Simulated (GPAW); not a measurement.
System: InSe (space group R3m).

How it was computed, with GPAW 26.7.0: PAW DFT in plane waves, on a grid or in atomic orbitals, no spin polarisation; energies at scaled volumes of the given cell, shape and fractions fixed, counted from the fit's minimum, third-order Birch-Murnaghan fit. All runs: no spin polarisation.

| setting | value |
| --- | --- |
| occupations | Fermi–Dirac |
| smearing width | 0.05 eV |
| wave cutoff | 600 eV |

Settings that differ: r2SCAN: k mesh 5×5×5, potentials GPAW-PAW-data-sets-(gpaw-data-1.2.1); PBEsol: k mesh 8×8×8, potentials PAW-data-sets-made-by gpaw-setup-for-the-functional.

What does the calculation give for the energy against volume, with one curve for each functional? The cases: r2SCAN; PBEsol.

The fitted equilibrium volumes, smallest first, are PBEsol 29.222, r2SCAN 29.811 Å³/atom. The fitted bulk moduli, smallest first, are PBEsol 50.9, r2SCAN 51.7 GPa.

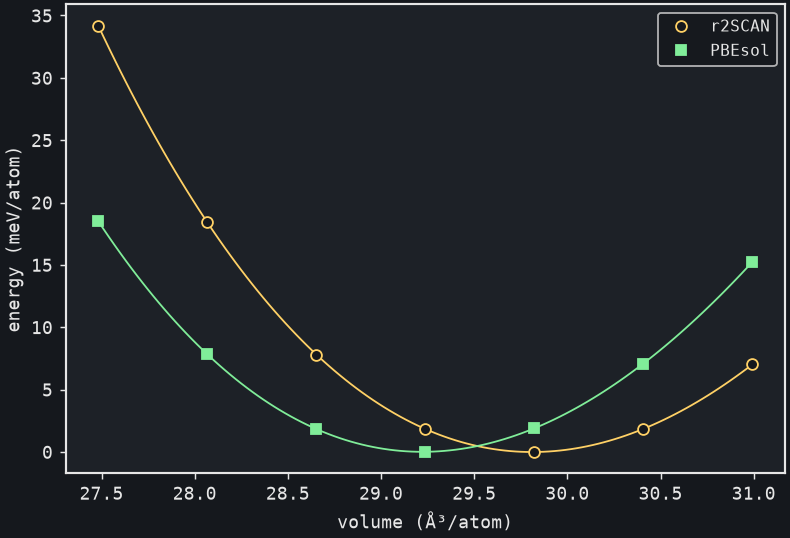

Note: the fit and the printed pressures may not fully agree, or the minimum may lie near the end of the range (r2SCAN); the atomic fractions, and in a volume scan the shape, are frozen while scaling, which makes layered, chain and framework solids too stiff.

Wall time of the runs with 4 atoms in the input: r2SCAN equation of state, 14 min on 4 MPI ranks of Intel Xeon 6975P-C (Granite Rapids); PBEsol equation of state, 19 min on 4 MPI ranks of Arm Neoverse V1. This isn't a like-for-like benchmark. The hosts were shared, so the times are rough.
